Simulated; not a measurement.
B₂O₃: several calculations on one system

Part 1: Relaxation

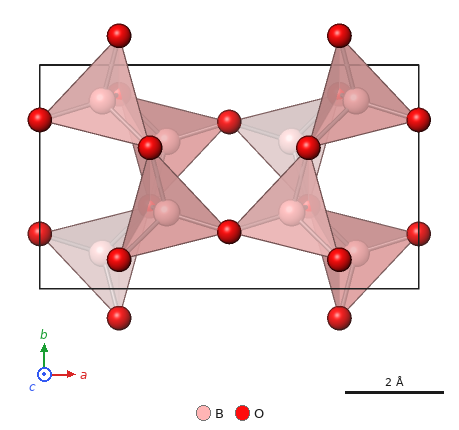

Starting structure of solid B$_{2}$O$_{3}$ (set up in Cmc2_1). Style: polyhedral. Shown: the conventional cell (2 times the calculation's cell), along the c axis. Lengths and directions refer to the drawn axes.

Case: volume × 0.97, shape and atoms relaxed.

Method: DFT r2SCAN, scalar-relativistic, plane waves, PAW.

Input
```yaml
crystal:
  lattice:
    - [3.8648220746, -2.2849841654, 0.0]
    - [3.8648220746, 2.2849841654, 0.0]
    - [0.0, 0.0, 4.0904721161]
  atoms:
    - { symbol: B, position: [0.994140886, 0.6757965818, 0.5678152674] }
    - { symbol: B, position: [0.005859114, 0.3242034182, 0.0678152674] }
    - { symbol: B, position: [0.6757965818, 0.994140886, 0.0678152674] }
    - { symbol: B, position: [0.3242034182, 0.005859114, 0.5678152674] }
    - { symbol: O, position: [0.2454511754, 0.7545488246, 0.5002149126] }
    - { symbol: O, position: [0.7545488246, 0.2454511754, 0.0002149126] }
    - { symbol: O, position: [0.0786470297, 0.3394901119, 0.4183772763] }
    - { symbol: O, position: [0.9213529703, 0.6605098881, 0.9183772763] }
    - { symbol: O, position: [0.3394901119, 0.0786470297, 0.9183772763] }
    - { symbol: O, position: [0.6605098881, 0.9213529703, 0.4183772763] }
basis:
  ecutwfc: 500
kpoints:
  mp_grid: { grid: [6, 6, 6] }
hamiltonian:
  xc: r2scan
scf:
  occupations: { method: gaussian, width: 0.02 }
output:
  forces: true
  stress: true
  eigenvalues: true
relax:
  adjacent_minimum: "off"
  f_tol: 0.01
  max_steps: 30
  cell: { stress_tol: 0.1, fix: [volume] }
```

Launched with:
```bash
dft run input.yaml --threads 2 --pin off --max-ram 5120MiB --backend cpu --events-out ev --progress --plain --runs-dir out
```

Q: What does the optimiser find from here?

A: The largest moves relative to the cell, 0.049 Å, are those of O5 and O6. O6 goes along [0 −2 1]. Largest moves by element: O 0.049 Å, B 0.012 Å. The drawn cell changes at constant volume: a 7.730 → 7.740 Å (+0.1 %), b 4.570 → 4.554 Å (−0.4 %), c 4.090 → 4.099 Å (+0.2 %). Near-neighbour distances that change, for instance: B1–O5 1.364 → 1.374 Å, B1–O8 1.480 → 1.488 Å, B1–O10 1.497 → 1.502 Å. Bond angles that change, for instance: B1–O5–B4 138.6° → 135.5°. The space group stays Cmc2_1 (No. 36). The energy falls by 2.7 meV per atom in 4 accepted moves (6 points after the start). Largest force component: 0.34 eV/Å at the start, 0.0012 eV/Å at the end. Pressure: 9.38 GPa at the start and 5.35 GPa at the end. The line search rejected the trial step at point 3 of the run, counted from 0. At 1 point the geometry stayed and the basis and grid were re-selected for the new cell (energy shift of less than 0.05 meV per atom at most each time). Cost: 96 s on 2 threads of Arm Neoverse V2, with other jobs on the host, peak memory 0.53 GiB.

Part 2: Relaxation

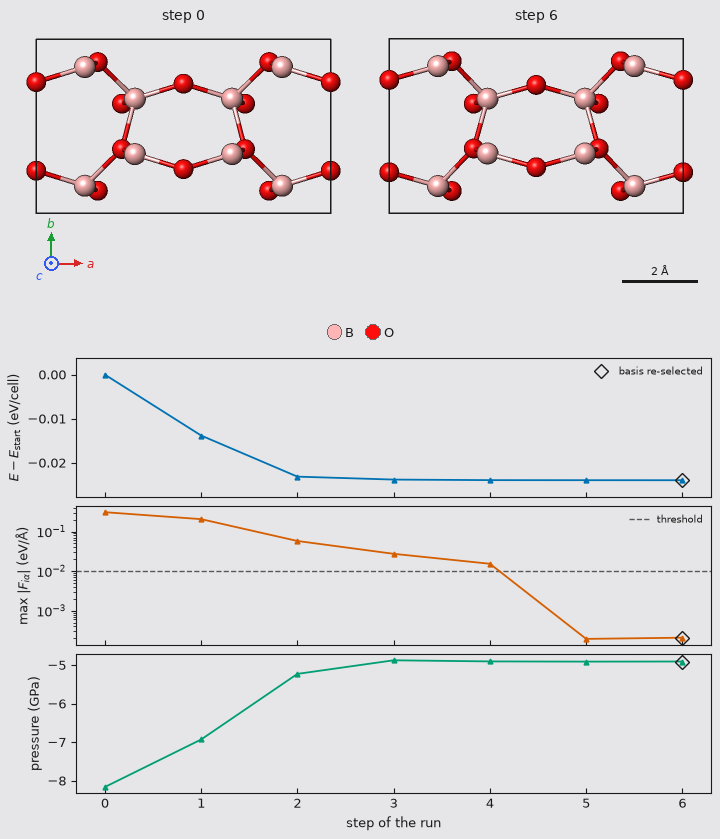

First and last geometry of a relaxation of solid B2O3 (set up in Cmc2_1), with the history of the run. A ball-and-stick model of the conventional cell (2 times the calculation's cell), seen along the c axis. Lengths and directions refer to the drawn axes.

Case: volume × 1.03, shape and atoms relaxed.

The calculation used an electronic-structure code, DFT r2SCAN, scalar-relativistic, plane waves, PAW. Settings: plane-wave cutoff 500 eV; k-point mesh 6 × 6 × 6; occupations gaussian; smearing width 0.02 eV; no spin polarisation; cell relaxed at fixed volume; force threshold 0.01 eV/Å; at most 30 steps.

Question: Read the history and describe the run.

Answer: It converged. The largest moves relative to the cell, 0.051 Å, are those of O atoms. By element the largest moves are O 0.051 Å, B 0.013 Å. The drawn cell changes at constant volume: a 7.886 → 7.872 Å (−0.2 %), b 4.662 → 4.679 Å (+0.4 %), c 4.173 → 4.166 Å (−0.2 %). Near-neighbour distances that change, for instance: B–O 1.391 → 1.381 Å, B–O 1.510 → 1.502 Å, B–O 1.527 → 1.522 Å. Bond angles that change, for instance: B–O–B 138.6° → 141.9°. The space group stays Cmc2_1 (No. 36). After 5 accepted moves (6 points after the start) the energy has fallen by 24.0 meV per cell of the calculation. The largest force component goes from 0.31 to 0.00021 eV/Å. The pressure goes from −8.16 to −4.91 GPa. At 1 point the geometry stayed and the basis and grid were re-selected for the new cell (energy shift of less than 0.05 meV per cell of the calculation at most each time). The run took 97 s on 2 threads of Arm Neoverse V2 (shared host), peak memory 0.54 GiB.

Part 3: A change

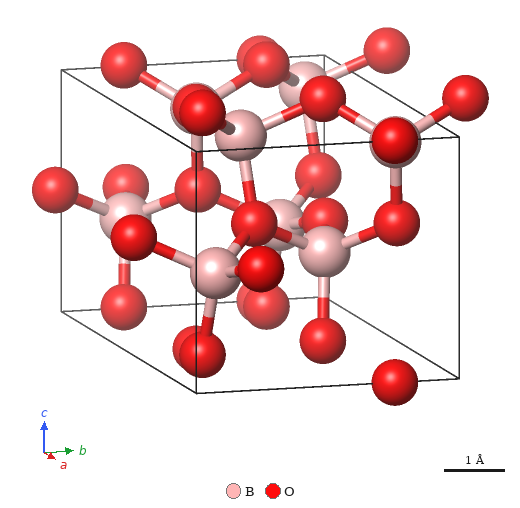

The starting point is a crystal of B₂O₃ (set up in Cmc2_1). Style: ball-and-stick. Shown: the conventional cell (2 times the calculation's cell), slightly off an axis. Lengths and directions refer to the drawn axes.

These are results of DFT r2SCAN, scalar-relativistic, plane waves, PAW, not measurements. Set-up: plane-wave cutoff 500 eV; k-point mesh 6 × 6 × 6; occupations gaussian; smearing width 0.02 eV; no spin polarisation.

The variant: The volume is changed by −3.0 %. The cell's shape and the atoms are relaxed at that volume.

The input:

The input is the one shown above.

**What does the calculation give for the changed structure?**

The volume changes by −3.0 %, with a 7.809 → 7.740 Å (−0.9 %), b 4.617 → 4.554 Å (−1.4 %), c 4.132 → 4.099 Å (−0.8 %). The largest moves relative to the cell, 0.049 Å, are those of O5 and O6. O6 goes along [0 −2 1]. Largest moves by element: O 0.049 Å, B 0.012 Å. Some distances before and after: B–O 1.513 → 1.502 Å, B–O 1.495 → 1.488 Å. The space group stays Cmc2_1 (No. 36). It costs 3.7 meV per atom. The pressure goes from 0.0 to 5.4 GPa.

Drawn alike, the variant:

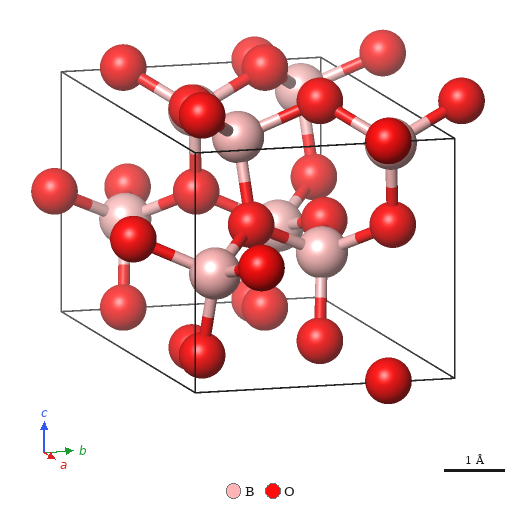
